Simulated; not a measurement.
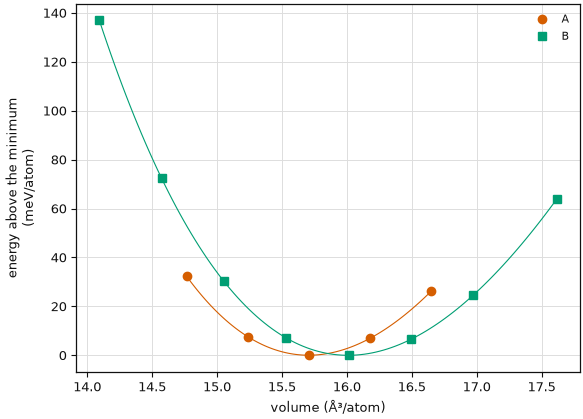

The figure compares two calculations of the energy above the minimum against volume, each curve from its own zero. The first is for TiPd, space group Pm-3m (No. 221).

The cell holds 2 atoms.

Computed with an electronic-structure code: third-order Birch-Murnaghan fit to density functional energies at scaled volumes of the given relaxed cell, shape and atoms relaxed at each volume (as far as symmetry leaves them free); energies count from the fitted minimum; plane waves with PAW datasets, Γ-centred k mesh. Level: PBE, no spin polarisation.

- wave cutoff: 420 eV
- k mesh: 14×14×14
- occupations: Gaussian
- smearing width: 0.1 eV

In the second, the level changes from PBE to r2SCAN. The second calculation uses wave cutoff 500.0 eV.

> Which of A and B is the second calculation, and what did the change do?

A. The equilibrium volume falls from 16.01 to 15.71 Å³/atom (−1.9 %) and the bulk modulus rises from 151 to 164 GPa (+8.6 %).

V0 and the bulk modulus come from third-order Birch–Murnaghan fits.

Run times: 13 of the runs behind this (inputs of 2 atoms) took 3.5 to 37 s of wall time each (median 4 s), on one thread of Arm Neoverse V1 or Arm Neoverse V2. The hosts were shared, and the program was a development build.
